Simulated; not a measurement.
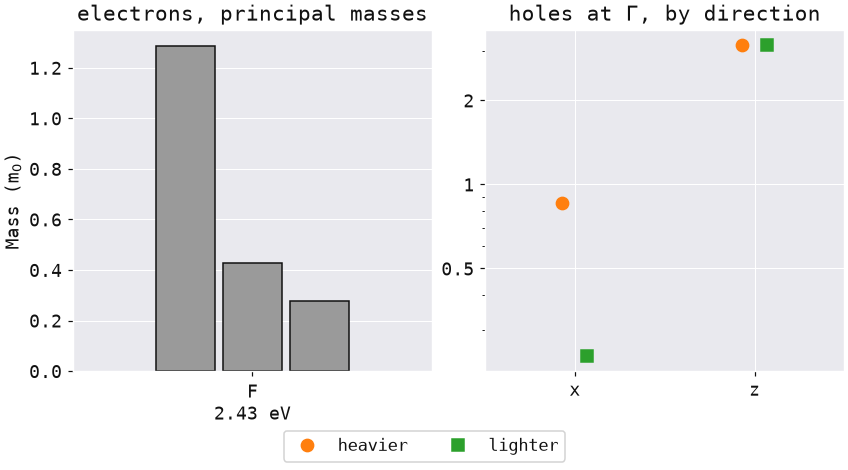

Effective masses at the band extrema of CsLuS2, space group R-3m (No. 166), 4 atoms in the primitive cell, in a cell relaxed beforehand (a = 3.998 Å, c = 24.109 Å (hexagonal axes)), in units of the free-electron mass, from finite differences of the levels. Left, the three principal masses of each conduction valley, with its energy above the valence top; right, the masses of the bands that meet at the valence top.

r2SCAN, built-in PAW set, no spin polarisation, no spin-orbit coupling, 6×6×6 k mesh, 500 eV cutoff, fixed occupations.

Q: What are the masses of the lowest valley?

A: It lies at F, 2.43 eV above the valence top, with principal masses 1.29, 0.427 and 0.278. Its 3 equivalent valleys give a density-of-states mass N^(2/3) (m1 m2 m3)^(1/3) = 1.11.

Q: How do the hole masses depend on direction?

A: Along x (in the plane) 0.861 and 0.244; along z (along c) 3.15 and 3.15.

Not shown: a further valence band at Γ, 0.118 eV under the top.

Spin-orbit coupling is left out, which matters for Lu. The PAW data sets were made with another functional. LDA, GGA and most meta-GGA functionals understate gaps. Semilocal functionals put the filled 4f levels of Lu too high. The cell comes from a database of computed structures, and whether it is the stable form of this composition wasn't checked. Without spin-orbit coupling the bands that meet at the top aren't the heavy and light holes of experiment. An understated gap makes light masses too light.

Time and hardware: the run behind this (4 atoms in its input) took 27 s of wall time on one thread of AMD EPYC 7R43 (Zen 3), with a peak memory of 0.66 GiB. The command was `dft run input.yaml --threads 1 --pin off --max-ram 3072MiB --backend cpu --events-out ev --progress --plain --runs-dir out`. The host was shared with other jobs. The program was a development build.
